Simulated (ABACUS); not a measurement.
# Band-structure run, with input and output: TaS$_{2}$ (part 2 of 2)

The same run, continued: TaS$_{2}$ (P-3m1, 3 atoms in the cell); Kohn-Sham DFT of a periodic cell, LDA, GBRV ultrasoft 1.5 LDA, no spin polarisation (ABACUS 3.10.1); cutoff 544.23 eV, fermi-dirac of 0.05 eV. The structure derives from an entry of the Crystallography Open Database. It belongs to a series of runs on one base structure; here: bands on the converged density.

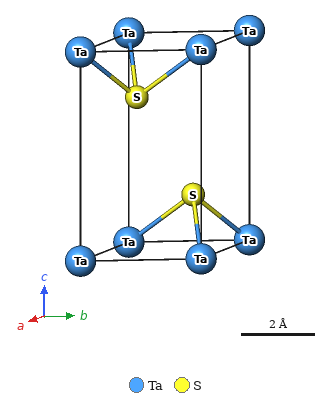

Fig. 1: The structure as given in the input (ball-and-stick view of the cell of the calculation, seen slightly off an axis).

## Log, continued
```
 Density error is 0.00000000000
                          Error Threshold = 1.00000000000e-07
----------------------------------------------------------
     Energy           Rydberg                 eV
----------------------------------------------------------
 E_KohnSham     -190.2805603200      -2588.8998389849
 E_KS(sigma->0) -190.2796562868      -2588.8875389820
 E_Harris       -190.2805603200      -2588.8998389849
 E_band         -14.0418383117       -191.0490114336
 E_one_elec     -60.4620618451       -822.6285539215
 E_Hartree      39.8786738085        542.5771924786
 E_xc           -58.9909780232       -802.6134317076
 E_Ewald        -110.7043861938      -1506.2104458286
 E_entropy(-TS) -0.0018080664        -0.0246000058
 E_descf        0.0000000000         0.0000000000
 E_exx          0.0000000000         0.0000000000
 E_Fermi        0.7625428267         10.3749274121
----------------------------------------------------------

 charge density convergence is achieved
 final etot is -2588.8998390 eV
 EFERMI = 10.374927412 eV

 STATE ENERGY(eV) AND OCCUPATIONS    NSPIN == 1
 1/24 kpoint (Cartesian) = 0.0000 0.0000 0.0000 (1631 pws)
       1       -58.2966      0.0215054
       2       -24.7772      0.0215054
       3       -24.7449      0.0215054
       4       -24.7449      0.0215054
       5       -4.67790      0.0215054
       6       -2.56749      0.0215054
       7        3.40843      0.0215054
       8        6.16715      0.0215054
       9        6.16715      0.0215054
      10        9.11433      0.0215054
      11        9.66298      0.0215054
      12        9.66298      0.0215054
      13        10.4013     0.00798058
      14        10.4013     0.00798057
      15        10.6301    0.000129752
      16        14.4914    3.77673e-38
      17        14.4914    3.77672e-38
      18        15.5355    3.22520e-47
      19        15.7710    2.90196e-49
      20        19.2665    1.26224e-79
      21        19.2665    1.26224e-79
      22        21.7596        0.00000
      23        22.7856        0.00000

 2/24 kpoint (Cartesian) = 0.014925 0.0086172 0.0000 (1625 pws)
       1       -58.2963      0.0215054
       2       -24.7757      0.0215054
       3       -24.7524      0.0215054
       4       -24.7466      0.0215054
       5       -4.63792      0.0215054
       6       -2.56965      0.0215054
       7        3.45612      0.0215054
       8        6.09623      0.0215054
       9        6.18971      0.0215054
      10        9.15469      0.0215054
      11        9.27681      0.0215054
      12        9.43977      0.0215054
      13        10.4834     0.00220604
      14        10.6329    0.000122721
      15        10.7506    1.17287e-05
      16        14.3320    9.16251e-37
      17        14.4807    4.68380e-38
      18        15.8227    1.03216e-49
      19        15.9407    9.73943e-51
      20        19.1803    7.08295e-79
      21        19.3915    1.03628e-80
      22        21.7200        0.00000
      23        22.7634        0.00000

 3/24 kpoint (Cartesian) = 0.029851 0.017234 0.0000 (1641 pws)
       1       -58.2953      0.0215054
       2       -24.7754      0.0215054
       3       -24.7714      0.0215054
       4       -24.7518      0.0215054
       5       -4.52018      0.0215054
       6       -2.57596      0.0215054
       7        3.59686      0.0215054
       8        5.91829      0.0215054
       9        6.25224      0.0215054
      10        8.54685      0.0215054
      11        9.06509      0.0215054
      12        9.22410      0.0215054
      13        10.4251     0.00576963
      14        11.0284    4.53273e-08
      15        11.0434    3.35686e-08
      16        14.1213    6.19525e-35
      17        14.4684    5.99104e-38
      18        16.3319    3.89488e-54
      19        16.4809    1.97945e-55
      20        19.0051    2.35611e-77
      21        19.7486    8.19892e-84
      22        21.2866        0.00000
      23        22.5627        0.00000

 4/24 kpoint (Cartesian) = 0.044776 0.025852 0.0000 (1645 pws)
       1       -58.2939      0.0215054
       2       -24.8098      0.0215054
       3       -24.7649      0.0215054
       4       -24.7597      0.0215054
       5       -4.33136      0.0215054
       6       -2.58559      0.0215054
       7        3.82284      0.0215054
       8        5.70333      0.0215054
       9        6.33971      0.0215054
      10        7.72213      0.0215054
      11        8.71202      0.0215054
      12        9.20521      0.0215054
      13        10.2874      0.0183230
      14        11.3337    1.01061e-10
      15        11.4070    2.33330e-11
      16        14.0847    1.28792e-34
      17        14.4998    3.19225e-38
      18        16.9182    3.15295e-59
      19        17.1274    4.79846e-61
      20        18.9326    1.00392e-76
      21        20.2939    1.50497e-88
      22        20.3936        0.00000
      23        22.1695        0.00000

 5/24 kpoint (Cartesian) = 0.059701 0.034469 0.0000 (1641 pws)
       1       -58.2920      0.0215054
       2       -24.8528      0.0215054
       3       -24.7694      0.0215054
       4       -24.7565      0.0215054
       5       -4.08320      0.0215054
       6       -2.59647      0.0215054
       7        4.11613      0.0215054
       8        5.51178      0.0215054
       9        6.42655      0.0215054
      10        6.88776      0.0215054
      11        8.42757      0.0215054
      12        9.01422      0.0215054
      13        10.1161      0.0213847
      14        11.6328    2.55254e-13
      15        11.7239    4.12658e-14
      16        14.2883    2.19325e-36
      17        14.6115    3.42195e-39
      18        17.3686    3.85905e-63
      19        17.6415    1.64268e-65
      20        19.0933    4.03030e-78
      21        19.5303    6.46127e-82
      22        20.9599        0.00000
      23        21.7709        0.00000

 6/24 kpoint (Cartesian) = 0.074627 0.043086 0.0000 (1647 pws)
       1       -58.2899      0.0215054
       2       -24.9000      0.0215054
       3       -24.7807      0.0215054
       4       -24.7474      0.0215054
       5       -3.79401      0.0215054
       6       -2.60384      0.0215054
       7        4.43130      0.0215054
       8        5.38240      0.0215054
       9        6.11993      0.0215054
      10        6.48188      0.0215054
      11        8.23725      0.0215054
      12        8.64834      0.0215054
      13        9.95463      0.0215006
      14        11.9600    3.67021e-16
      15        11.9784    2.54007e-16
      16        14.6889    7.27784e-40
      17        14.8034    7.36674e-41
      18        17.3269    8.88635e-63
      19        17.9857    1.68478e-68
      20        18.5595    1.74614e-73
      21        19.8947    4.41701e-85
      22        21.3935        0.00000
      23        21.5222        0.00000

[... levels at 18 further k points ...]

 --------------------------------------------
 !FINAL_ETOT_IS -2588.899838984938 eV
 --------------------------------------------

 Output bands in file: OUT.TaS2/BANDS_1.dat
```

## Standard output
```
ABACUS v3.10.1

               Atomic-orbital Based Ab-initio Computation at UStc

%%%%%%%%%%%%%%%%%%%%%%%%%%%%%%%%%%%%%%%%%%%%%%%%%%%%%%%%%%%%%%%%%%%%%%%%%%%%%%%%%%%%%%%%%%%%%%%%%%%%%%%%%
 Warning: the number of valence electrons in pseudopotential > 5 for Ta: [Xe] 4f14 5d3 6s2
 Pseudopotentials with additional electrons can yield (more) accurate outcomes, but may be less efficient.
 If you're confident that your chosen pseudopotential is appropriate, you can safely ignore this warning.
%%%%%%%%%%%%%%%%%%%%%%%%%%%%%%%%%%%%%%%%%%%%%%%%%%%%%%%%%%%%%%%%%%%%%%%%%%%%%%%%%%%%%%%%%%%%%%%%%%%%%%%%%

 UNIFORM GRID DIM        : 25 * 25 * 45
 UNIFORM GRID DIM(BIG)   : 40 * 40 * 64
 UNIFORM GRID DIM(DENSE) : 40 * 40 * 64
 ---------------------------------------------------------
 ---------------------------------------------------------
 SPIN    KPOINTS         PROCESSORS  THREADS
 1       93              4           4
 ---------------------------------------------------------
 Use plane wave basis
 ---------------------------------------------------------
 ELEMENT NATOM       XC
 Ta      1
 S       2
 ---------------------------------------------------------
 Initial plane wave basis and FFT box
 ---------------------------------------------------------
 -------------------------------------------
 NONSELF-CONSISTENT :
 -------------------------------------------
 START CHARGE      : file
 ITER       ETOT/eV          EDIFF/eV         DRHO
 DA1     -2.58889984e+03   0.00000000e+00   0.0000e+00
```

This output came from the following input.

## Input file
```
INPUT_PARAMETERS
suffix              TaS2
calculation         nscf
basis_type          pw
pseudo_dir          ./
symmetry            -1
dft_functional      pz
ecutwfc             40.0
pseudo_rcut         10
nspin               1
nbands              23
ks_solver           dav
smearing_method     fd
smearing_sigma      0.00367493
scf_thr             1e-08
scf_nmax            100
mixing_type         broyden
mixing_beta         0.7
ecutrho             320.0
init_chg            file
pw_diag_thr         1e-07
out_band            1
kpar                4
```

## File STRU
```
ATOMIC_SPECIES
Ta 180.9479 ta_lda_v1.uspp.F.UPF
S 32.0600 s_lda_v1.4.uspp.F.UPF

LATTICE_CONSTANT
1.8897261246

LATTICE_VECTORS
3.3500000000 0.0000000000 0.0000000000
-1.6750000000 2.9011851027 0.0000000000
0.0000000000 0.0000000000 5.8600000000

ATOMIC_POSITIONS
Direct

Ta
0.0
1
0.0000000000 0.0000000000 0.0000000000 1 1 1

S
0.0
2
0.6666666667 0.3333333333 0.7500000000 1 1 1
0.3333333333 0.6666666667 0.2500000000 1 1 1
```

## File KPT
```
K_POINTS
12
Line
0.00000000 0.00000000 0.00000000 10 // G
0.50000000 0.00000000 0.00000000 10 // M
0.33333333 0.33333333 0.00000000 10 // K
0.00000000 0.00000000 0.00000000 10 // G
0.00000000 0.00000000 0.50000000 10 // A
0.50000000 0.00000000 0.50000000 10 // L
0.33333333 0.33333333 0.50000000 10 // H
0.00000000 0.00000000 0.50000000 1 // A
0.50000000 0.00000000 0.50000000 10 // L
0.50000000 0.00000000 0.00000000 1 // M
0.33333333 0.33333333 0.00000000 10 // K
0.33333333 0.33333333 0.50000000 1 // H
```

Launch command:
```bash
OMP_NUM_THREADS=1 mpirun -np 4 abacus > log
```

## Summary

| quantity | value |
| --- | --- |
| outcome | converged |
| space group (tolerance 0.01 Å) | P-3m1 (164) |
| electrons treated | 25 |
| Fermi energy of the self-consistent step | 10.407 eV |
| hardware | 4 threads of AMD EPYC (Zen 3), 16 GiB of memory available, shared host |

## Remarks

Spin–orbit coupling is left out, which matters for Ta. The cell holds an odd number of electrons but the run has no spin polarisation, so it comes out as a metal.
